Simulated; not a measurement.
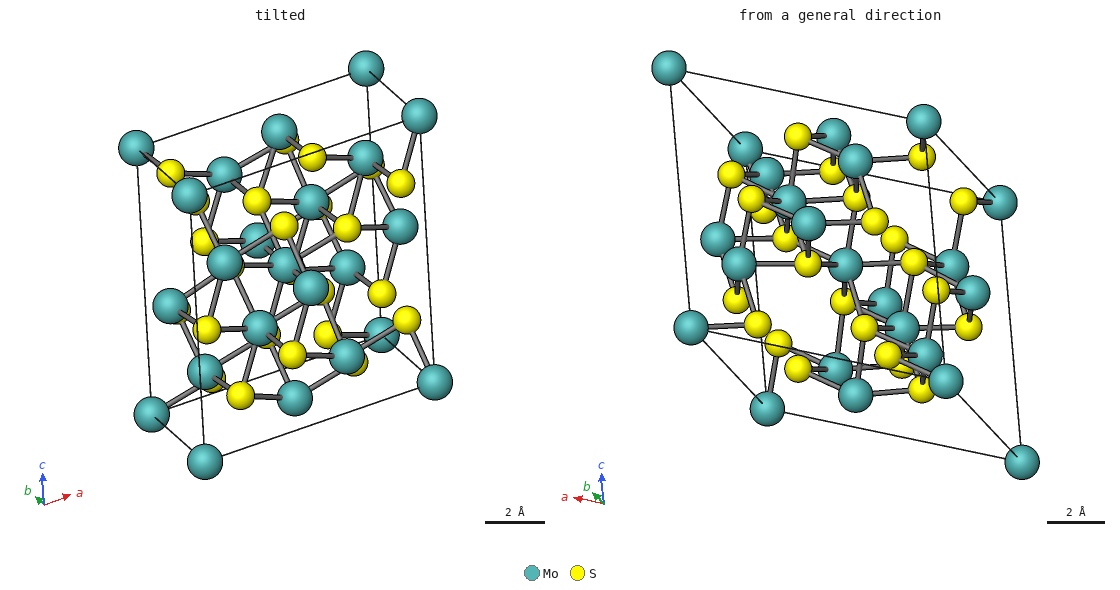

This ball-and-stick model is shown slightly off an axis and from a general direction. The edges of the supercell are marked. The host is MoS2, in a cell of 36 sites, and the cell carries a charge of +1.

> Identify the point defect.

An interstitial molybdenum atom. It is bonded to six S in a trigonal prismatic arrangement at about 2.5 Å. Some metal-metal contacts may not be counted.

Computational set-up: DFT PBE+D3(BJ), scalar-relativistic, plane waves, PAW, plane waves up to 420 eV, k-points on a 2×2×2 grid, Gaussian smearing of 0.01 eV, collinear spins.

> Is the defect spin-polarised?

Yes, a net moment of 1.0 μB per cell in this solution.

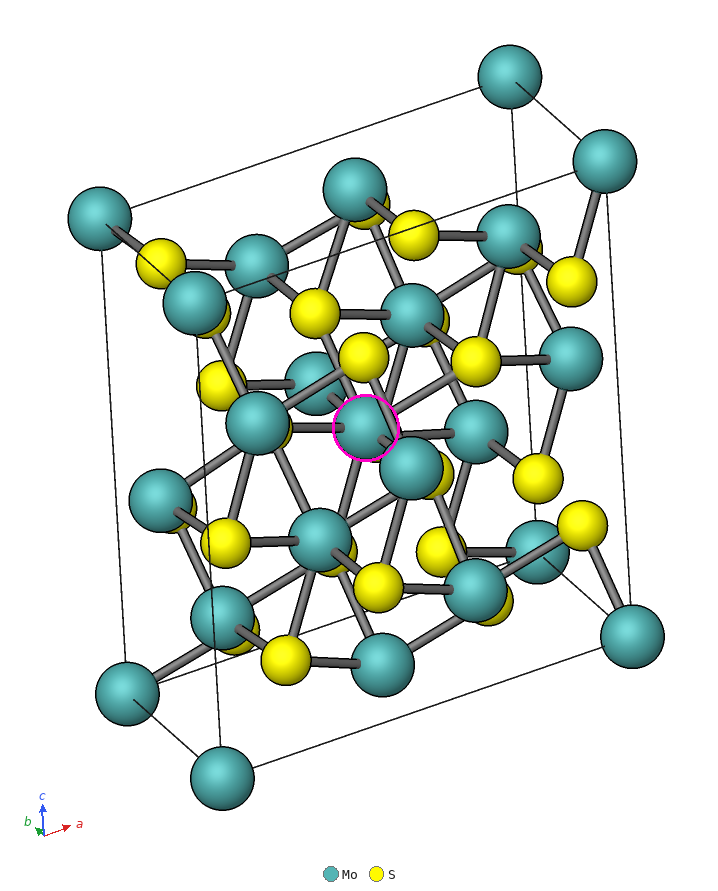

The same cell with a ring at the defect's site.

The atoms were relaxed in the host's cell with the program, DFT PBE+D3(BJ), scalar-relativistic, plane waves, PAW.

Cost: the PBE+D3(BJ) relaxation behind this (37 atoms in its input) took 44 s of wall time on 4 threads of Intel Xeon Platinum 8488C (Sapphire Rapids), with a peak memory of 2.8 GiB. The machine was shared with other jobs. The program was a development build.
